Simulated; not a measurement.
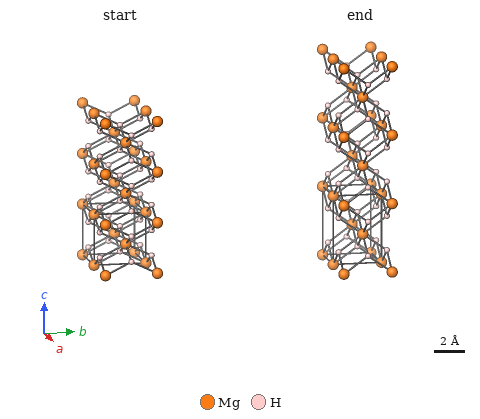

The structure of solid MgH2 (set up in I4/mmm) (coarse preliminary run) before (left) and after (right) a relaxation, at one scale.

The picture is a ball-and-stick view of the conventional cell (2 times the calculation's cell), repeated 2 × 1 × 3 with one cell outlined, seen slightly off an axis. Lengths and directions refer to the drawn axes.

Case: 2 H put on empty site 1 of 1 host cells, relaxed.

These are results of DFT PBE, scalar-relativistic, plane waves, PAW, not measurements.

The input:
```yaml
crystal:
  lattice:
    - [-1.8072831474, 1.8072831474, 1.7568401242]
    - [1.8072831474, -1.8072831474, 1.7568401242]
    - [1.8072831474, 1.8072831474, -1.7568401242]
  atoms:
    - { symbol: Mg, position: [0.0, 0.0, 0.0] }
    - { symbol: H, position: [0.25, 0.75, 0.5] }
    - { symbol: H, position: [0.75, 0.25, 0.5] }
basis:
  ecutwfc: 420
kpoints:
  mp_grid: { grid: [8, 8, 8] }
hamiltonian:
  xc: pbe
scf:
  occupations: { method: gaussian, width: 0.1 }
output:
  forces: true
  stress: true
  eigenvalues: true
relax:
  adjacent_minimum: "off"
  f_tol: 0.0325
  max_steps: 70
  cell: { stress_tol: 0.24 }
```

Launched with:
```bash
dft run input.yaml --threads 2 --pin off --max-ram 5120MiB --backend cpu --events-out ev --progress --plain --runs-dir out
```

Question: Describe what moved and what it gained.

Answer: No atom moves by more than 0.005 Å relative to the cell. The volume changes by +17.1 %, with a = b 3.615 → 3.363 Å (−7.0 %), c 3.514 → 4.752 Å (+35.3 %). Among the contacts that change: Mg1–H2 2.009 → 2.059 Å. Among the angles between lasting bonds that change: Mg1–H2–Mg1 128.2° → 109.5°, Mg1–H2–Mg1 101.0° → 109.5°. The space group (tolerance 0.01 Å) goes from I4/mmm (No. 139) to Fm-3m (No. 225). After 10 accepted moves (13 points after the start) the energy has fallen by 1.160 eV per cell of the calculation. All forces vanish by symmetry, so only the cell relaxes. Pressure: 12.35 GPa at the start and 0.01 GPa at the end. The line search rejected the trial step at point 11 of the run, counted from 0. The SCF was repeated twice at an unchanged geometry on a basis and grid sized afresh for the cell, which shifted the energy by 40.4 meV per cell of the calculation at most.

Cost: the PBE cell relaxation behind this (3 atoms in its input) took 9 s of wall time on 2 threads of Arm Neoverse V1, with a peak memory of 0.28 GiB. The machine was shared, and the program was a development build.
